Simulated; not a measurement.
Consider NbPd$_{3}$.

Input file:

```
crystal:
  lattice:
    - [-1.905425, 1.945225, 3.98]
    - [1.945225, -1.905425, 3.98]
    - [1.924775, 1.924775, -3.96065]
  atoms:
    - { symbol: Nb, position: [0.0, 0.0, 0.0] }
    - { symbol: Pd, position: [0.75, 0.25, 0.5] }
    - { symbol: Pd, position: [0.25, 0.75, 0.5] }
    - { symbol: Pd, position: [0.5, 0.5, 0.0] }
kpoints:
  mp_grid: { grid: [15, 15, 15] }
scf:
  occupations: { method: fermi_dirac, width: 0.03 }
hamiltonian:
  xc: lda
  pseudopotentials: { kind: paw }
output:
  forces: true
  stress: true
  eigenvalues: true
  efg: { contact_densities: true }
  write_density: true
  write_potential: true
  elf: true
  volumetric_format: npy
```

Run with:

```sh
dft run input.yaml --threads 1 --pin off --max-ram 4096MiB --backend cpu --events-out ev --progress --plain --runs-dir out
```

Below, planes, directions and counts refer to the conventional cell (a = 5.50 Å, b = 5.45 Å, c = 4.81 Å, α = 90.00°, β = 124.10°, γ = 90.00°).

Space group C2/m; changed on purpose from its base cell (equal xy, yz and zx shear strains of +1 %, PAW files); computed pressure about −4 GPa in this cell; computed without spin polarisation.

All numbers below come from DFT, LDA, PAW with the program's default frozen-core files, scalar-relativistic.

Predict the valence pseudo-density and electron localisation function between the atoms.

Answer. Nb–Pd (2.72 Å): the density is about 0.32 e/Å³ at the midpoint; the ELF is about 0.25 at the midpoint (no localised pair shows between them).

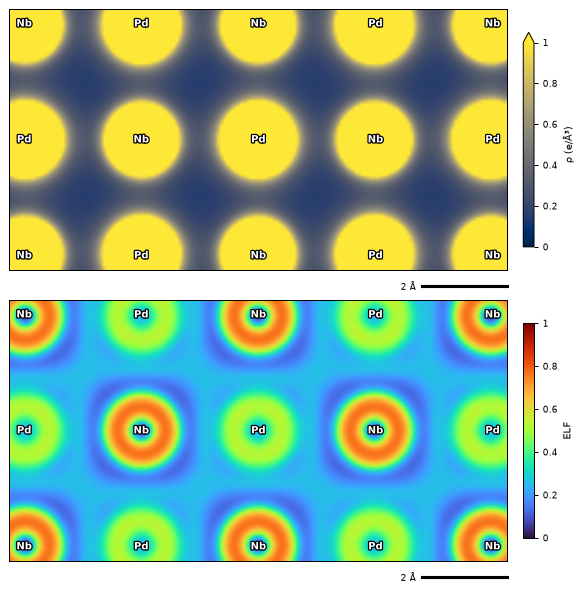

Computed valence pseudo-density and electron localisation function on the (001) plane of the conventional cell, in this order. 

The density is the valence pseudo-density of a PAW calculation; it isn't the true density close to the nuclei.

Run time: the run behind this (4 atoms in its input) took 2.1 min of wall time on one thread of Intel Xeon Platinum 8259CL (Skylake/Cascade Lake), with a peak memory of 1.6 GiB. The host was shared with other jobs. The program was a development build.
